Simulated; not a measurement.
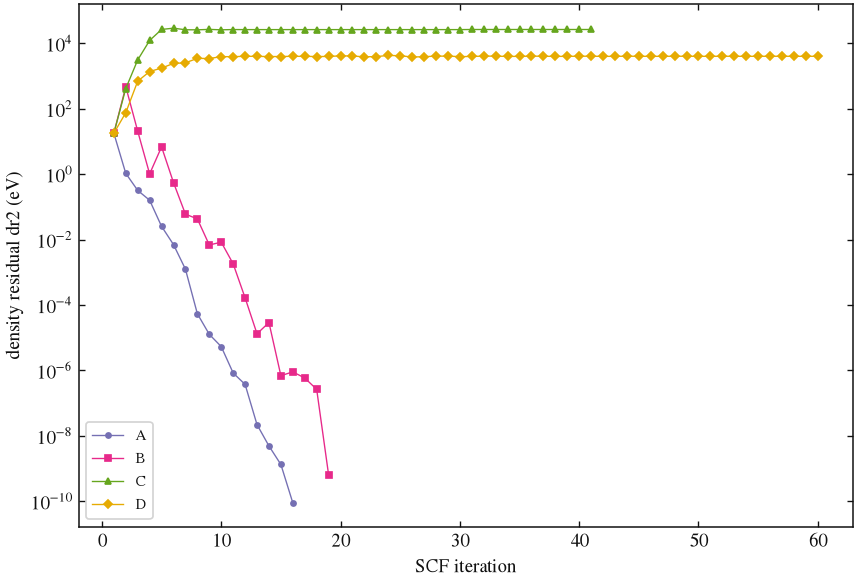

Convergence of one system under several settings.
The run: LaMnO₃ (R-3c, 10 atoms in the cell), by DFT, PBEsol, PAW, plane waves, scalar-relativistic; cutoff 420 eV, 4×4×4 k-mesh, Fermi–Dirac smearing of 0.03 eV, collinear spins.
Iteration limit: 60.

A: Anderson, beta 0.2, history 8, no preconditioner
B: Anderson, beta 1.0, history 4, no preconditioner
C: linear mixing, beta 0.9, no preconditioner
D: linear mixing, beta 1.0, Kerker

> How did each run end?

Run A converged in 16 iterations. Run B converged in 19 iterations. Run C was cut off by the time limit at iteration 41 (the residual grew by about 3 orders of magnitude and ended in a two-step oscillation of the energy, not drawn). Run D stopped unconverged after 60 (the residual grew by about 2 orders of magnitude and ended in a two-step oscillation of the energy, not drawn).

> Which is quickest by iteration count?

Run A (Anderson, beta 0.2, history 8, no preconditioner), with 16 against 19 for the next.

The converged runs agree in energy within 1 meV per atom.

Run times: 4 timed runs behind this (inputs of 10 atoms; 2 unconverged or failed) lasted 13 s to 4.4 min of wall time each, on 2 threads of Arm Neoverse V1. The hosts were shared, so the times are rough. The program was a development build.
